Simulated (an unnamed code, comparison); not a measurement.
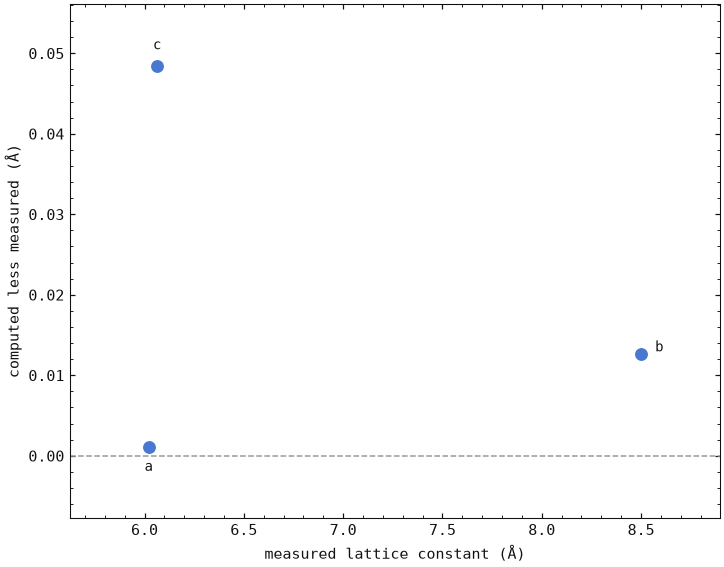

The figure shows the comparison of calculated and measured values of the lattice constant for BaPbO₃, space group Imma (No. 74). The deviations are plotted against the measured values.

How it was computed, with the unnamed code: density functional and related methods for the ideal system with static nuclei, beside a published experiment.

- method: PBEsol
- wave cutoff: 420 eV
- k mesh: 8x8x8

The measurement: X-ray powder diffraction; ceramic.

How well does the calculation follow the measurement?

Answer. The mean deviation, computed less measured, is 0.021 Å and the mean absolute deviation 0.021 Å; every computed value is too high.

Which value is missed most?

Answer. The largest miss is that of c: 6.111 computed against 6.063 Å measured.

Keep in mind: about the measurement of a: orthorhombic Ibmm symmetry assumed, as no monoclinic distortion was seen; same quantity, matched by size to the short axis of the start cell; a strict Ibmm to Imma relabelling would swap the two short axes, but the paper's lengths fit only this order; about the measurement of c: orthorhombic Ibmm symmetry assumed, as no monoclinic distortion was seen; same quantity, the middle axis, matched by size to the start cell's 6.06 Å; a strict axis relabelling would swap it with the shortest; about the measurement of b: orthorhombic Ibmm symmetry assumed, as no monoclinic distortion was seen; same quantity, the long doubled axis, which is c in Ibmm and b in Imma; 300 K against static nuclei.

Notes kept with the whole set of runs made for this paper; some concern runs or levels that aren't shown here:
- Cells, moduli and phonons were computed without spin-orbit coupling.
- Plain PBE (with or without D3, U or spin-orbit coupling) is not among the levels shown.
- r2SCAN is not among the levels shown.

Cost: 4 of the runs behind this (unnamed code; inputs of 10 atoms) took 2.8 s to 4.1 min of wall time each, on 4 threads of Arm Neoverse V2 or Intel Xeon at 2.5 GHz (Skylake/Cascade Lake). Among them: PBEsol single point, 2.8 s; PBEsol cell relaxation, 1.7 min. Launch command: `dft run input.yaml --threads 4 --pin off --max-ram 10240MiB --backend cpu --events-out ev --progress --plain --runs-dir out`. Each time covers all that its run computed. The hosts were shared, so the times are rough. The unnamed code was a development build.
